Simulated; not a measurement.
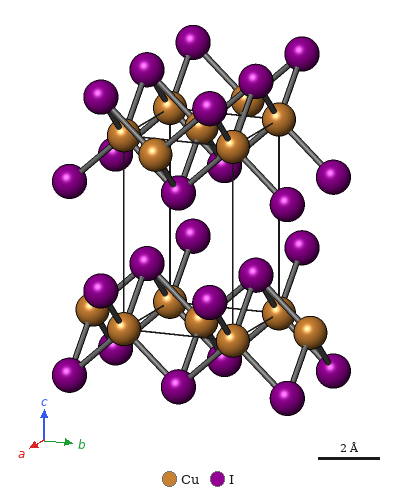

Ball-and-stick representation of a periodic structure, projected slightly off an axis. The frame is the conventional unit cell; atoms at its boundary are shown with their periodic copies. Neighbours across the faces are drawn wherever a bond reaches them.

CuI, space group P4/nmm (No. 129), a = 3.906 Å, b = 3.906 Å, c = 6.614 Å, α = 90.00°, β = 90.00°, γ = 90.00°. Provenance: a structure listed in the Materials Project. The cell was then strained or its atoms displaced on purpose. A calculation with the program used it as input.

This one geometry was computed with an electronic-structure code (DFT, plane waves, PAW) at three levels of theory: PBE, r2SCAN and HSE06.

Question: How does the band gap change with the level of theory?

Answer: PBE: a gap of 1.58 eV, direct; r2SCAN: a gap of 2.08 eV, direct; HSE06: a gap of 2.87 eV, direct.

Question: Collect the results in a table.

Answer:
| level | cutoff (eV) | k-mesh of the run's cell | gap (eV) | pressure (GPa) |
| --- | --- | --- | --- | --- |
| PBE | 420 | 6×6×4 | 1.58 | 3.7 |
| r2SCAN | 500 | 6×6×4 | 2.08 | 2.6 |
| HSE06 | 420 | 4×4×4 | 2.87 | 3.9 |

Gaps are taken on the k-mesh, the band path or extra points of each run.

Wall-clock times with 4 atoms in the input: PBE single point, 2.9 s; r2SCAN single point, 5.6 s; HSE06 single point, 77 s. They ran on 4 threads of Intel Xeon Platinum 8259CL (Skylake/Cascade Lake). The times give a sense of scale, and aren't a controlled comparison. The hosts were shared, so the times are rough. The program was a development build.
